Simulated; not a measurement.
# TaP (slab): what the fields show

The calculation's input:

```
crystal:
  lattice:
    - [3.5040289971, 0.0, 0.0]
    - [0.0, 3.5040289971, 0.0]
    - [0.0, 0.0, 22.8166182273]
  atoms:
    - { symbol: Ta, position: [0.5, 0.0, 0.3287077833] }
    - { symbol: P, position: [0.0, 0.5, 0.3287077833] }
    - { symbol: Ta, position: [0.5, 0.5, 0.4429025944] }
    - { symbol: P, position: [0.0, 0.0, 0.4429025944] }
    - { symbol: Ta, position: [0.0, 0.5, 0.5570974056] }
    - { symbol: P, position: [0.5, 0.0, 0.5570974056] }
    - { symbol: Ta, position: [0.0, 0.0, 0.6712922167] }
    - { symbol: P, position: [0.5, 0.5, 0.6712922167] }
basis:
  ecutwfc: 420
kpoints:
  mp_grid: { grid: [10, 10, 1] }
hamiltonian:
  xc: pbe
scf:
  occupations: { method: gaussian, width: 0.1 }
output:
  forces: true
  eigenvalues: true
  write_density: true
  write_potential: true
  elf: true
  volumetric_format: npy
relax:
  adjacent_minimum: "off"
  f_tol: 0.02
  max_steps: 60
efield:
  axis: 3
  dipole_correction: true
  ramp_width: 0.04
```

Launched as:

```sh
dft run input.yaml --threads 2 --pin off --max-ram 5632MiB --backend cpu --events-out ev --progress --plain --runs-dir out
```

The fields are those of the relaxed geometry.

Method: DFT PBE, scalar-relativistic, plane waves, PAW.

The density is the valence pseudo-density of a PAW calculation; it isn't the true density close to the nuclei.

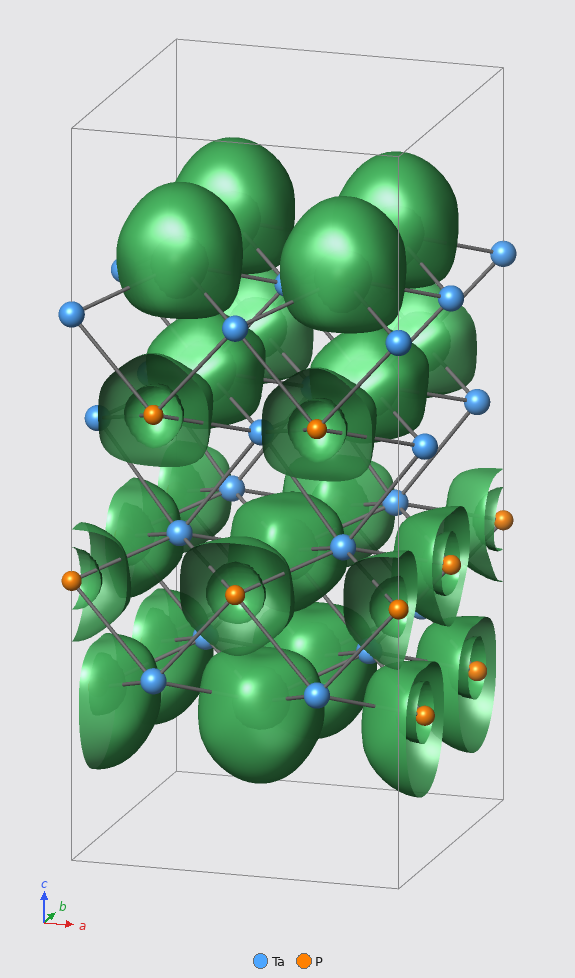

Figure 1. Isosurface of the electron localisation function at 0.6 (green), seen slightly off an axis. Core shells and regions of very low density are left out. Sticks mark near contacts.

### Identify the bonds, lone pairs and shells in this picture.

The surface consists of four regions wrapped around P (the valence shell of each), counted in one cell of 8 atoms. Counts are for one cell; the picture repeats the cell along the surface.


Ta–P (2.57 Å): the ELF peaks at about 0.80 in the valence shell of P, 0.8 Å from its nucleus, and is about 0.40 at the midpoint. Ta–Ta (2.88 Å): the ELF reaches about 0.55 near the midpoint.

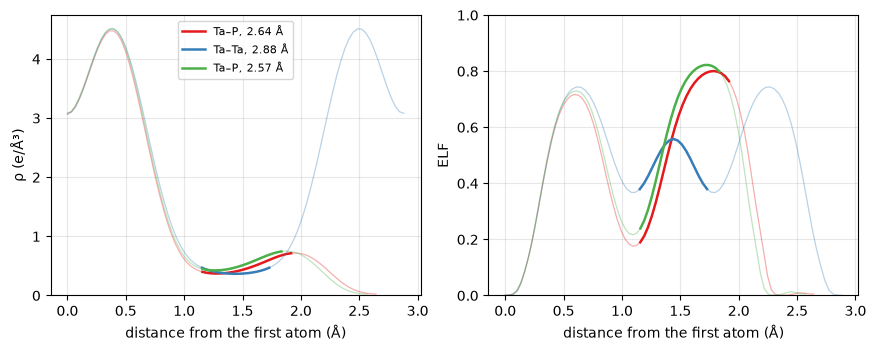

Figure 2. Valence electron density and ELF along straight lines between neighbouring atoms. Thin, pale parts lie inside the atomic spheres.

### Compare the contacts.

Ta–P (2.64 Å): the density is about 0.37 e/Å³ at the midpoint; the ELF peaks at about 0.80 in the valence shell of P, 0.9 Å from its nucleus, and is about 0.40 at the midpoint.
Ta–Ta (2.88 Å): the density is about 0.37 e/Å³ at the midpoint; the ELF reaches about 0.55 near the midpoint.
Ta–P (2.57 Å): the density is about 0.43 e/Å³ at the midpoint; the ELF peaks at about 0.80 in the valence shell of P, 0.8 Å from its nucleus, and is about 0.40 at the midpoint.

### Does the calculation make it a metal, or give it a gap?

It has no gap at the Fermi level in this calculation.

Cost: the PBE relaxation behind this (8 atoms in its input) took 4 min of wall time on 2 threads of Arm Neoverse V2, with a peak memory of 0.75 GiB. The host was shared with other jobs. The program was a development build.
